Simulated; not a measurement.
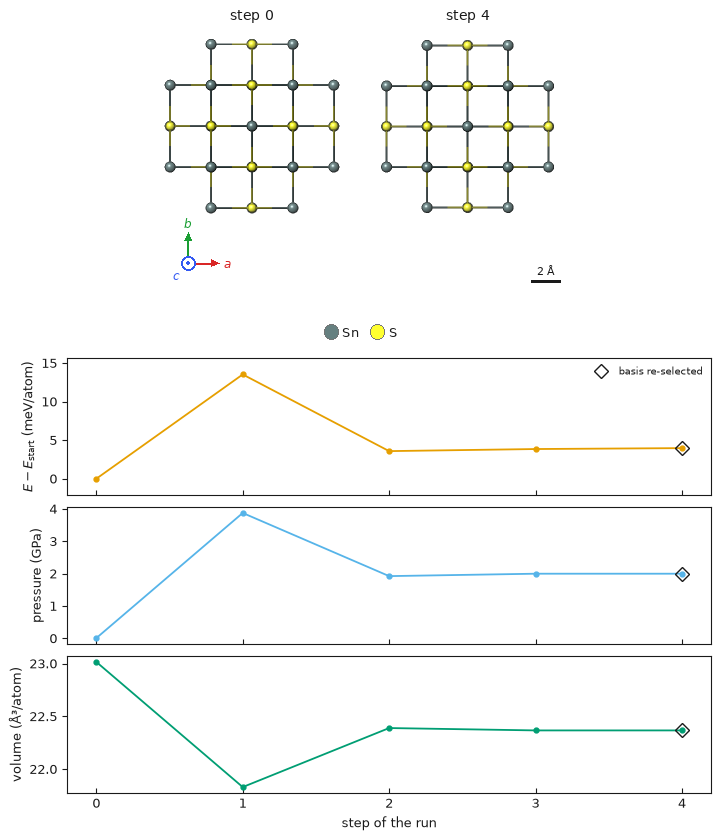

First and last geometry of a relaxation of solid SnS (set up in Fm-3m), with the history of the run. Style: ball-and-stick. Shown: the conventional cell (4 times the calculation's cell), along the c axis. Lengths and directions refer to the drawn axes.

Case: relaxed at 2 GPa.

These are results of DFT LDA, scalar-relativistic, plane waves, PAW, not measurements.

The input:
```yaml
crystal:
  lattice:
    - [0.0, 2.8445139858, 2.8445139858]
    - [2.8445139858, 0.0, 2.8445139858]
    - [2.8445139858, 2.8445139858, 0.0]
  atoms:
    - { symbol: Sn, position: [0.5, 0.5, 0.5] }
    - { symbol: S, position: [0.0, 0.0, 0.0] }
basis:
  ecutwfc: 420
kpoints:
  mp_grid: { grid: [8, 8, 8] }
hamiltonian:
  xc: lda
scf:
  occupations: { method: fixed }
output:
  forces: true
  stress: true
  eigenvalues: true
relax:
  adjacent_minimum: "off"
  f_tol: 0.001
  max_steps: 60
  cell: { stress_tol: 0.02, p_target: 2.0 }
```

Run as
```bash
dft run input.yaml --threads 1 --pin off --max-ram 3072MiB --backend cpu --events-out ev --progress --plain --runs-dir out
```

### Did the run converge, and what did it change?

It converged. The atoms keep their places relative to the cell (all moves are under 0.005 Å). The volume changes by −2.8 %, with a = b = c 5.689 → 5.635 Å (−0.9 %). Among the contacts that change: Sn1–S2 2.845 → 2.818 Å. The space group stays Fm-3m (No. 225). Over 3 accepted moves (4 points after the start) the energy rises by 4.0 meV per atom. With the target pressure of 2 GPa, the enthalpy E + pV changes by −4.1 meV per atom. All forces vanish by symmetry, so only the cell relaxes. Pressure: 0.01 GPa at the start and 2.00 GPa at the end. The SCF was repeated once at an unchanged geometry on a basis and grid sized afresh for the cell, which shifted the energy by 0.1 meV per atom at most.

Run time: the LDA cell relaxation behind this (2 atoms in its input) took 5.2 s of wall time on one thread of Arm Neoverse V2, with a peak memory of 0.29 GiB. The host was shared, so the time is rough. The program was a development build.
